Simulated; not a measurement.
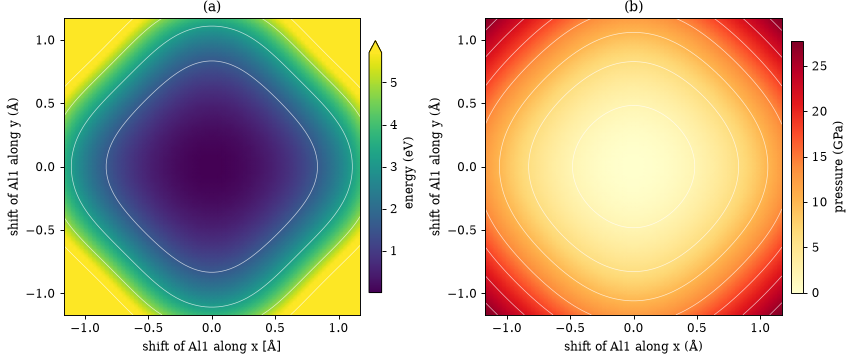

Al (Im-3m, No. 229; 8 atoms in the cell). One atom moved over a plane, all else fixed (x, y and z along the cube axes). First axis: shift of Al1 along x. Second axis: shift of Al1 along y. Nothing is relaxed (all other atoms fixed). Grid: 11 × 11 points; 21 points were computed and 100 follow by symmetry. All energies are given in eV per cell relative to the lowest grid point. Method: DFT PBEsol, scalar-relativistic, plane waves, PAW. Settings: cutoff 420 eV, k-mesh 10×10×10, gaussian smearing 0.15 eV, no spin polarisation.

Panel (a) is the energy; panel (b) is the computed pressure, in GPa.

The picture shows a smooth colour map with a few white contour lines, one colour for all values above the top of the scale. Between grid points the surface is interpolated.

> How does the pressure vary over the map, and what is it at the lowest grid point?

It runs from 0.0 GPa at shift of Al1 along x = 0.000 Å, shift of Al1 along y = 0.000 Å to 27.8 GPa at shift of Al1 along x = −1.170 Å, shift of Al1 along y = −1.170 Å. At the lowest grid point, shift of Al1 along x = 0.000 Å, shift of Al1 along y = 0.000 Å, it is 0.0 GPa.

```tsv
shift of Al1 along y ↓, shift of Al1 along x →	−1.170	−0.936	−0.702	−0.468	−0.234	0.000	0.234	0.468	0.702	0.936	1.170
1.170	27.8	23.4	19.1	15.5	13.2	12.3	13.2	15.5	19.1	23.4	27.8
0.936	23.4	18.6	14.3	10.8	8.5	7.7	8.5	10.8	14.3	18.6	23.4
0.702	19.1	14.3	10.1	7.0	5.0	4.3	5.0	7.0	10.1	14.3	19.1
0.468	15.5	10.8	7.0	4.2	2.5	1.9	2.5	4.2	7.0	10.8	15.5
0.234	13.2	8.5	5.0	2.5	1.0	0.5	1.0	2.5	5.0	8.5	13.2
0.000	12.3	7.7	4.3	1.9	0.5	0.0	0.5	1.9	4.3	7.7	12.3
−0.234	13.2	8.5	5.0	2.5	1.0	0.5	1.0	2.5	5.0	8.5	13.2
−0.468	15.5	10.8	7.0	4.2	2.5	1.9	2.5	4.2	7.0	10.8	15.5
−0.702	19.1	14.3	10.1	7.0	5.0	4.3	5.0	7.0	10.1	14.3	19.1
−0.936	23.4	18.6	14.3	10.8	8.5	7.7	8.5	10.8	14.3	18.6	23.4
−1.170	27.8	23.4	19.1	15.5	13.2	12.3	13.2	15.5	19.1	23.4	27.8
```

PAW datasets: the set soft_1.

The run behind this (8 atoms in its input) took 71 s of wall time on 4 threads of AMD EPYC 9R45 (Zen 5). Launch command: `dft run input.yaml --threads 4 --pin off --max-ram 8192MiB --backend cpu --events-out ev --progress --plain --runs-dir out`. The host was shared with other jobs. The program was a development build.
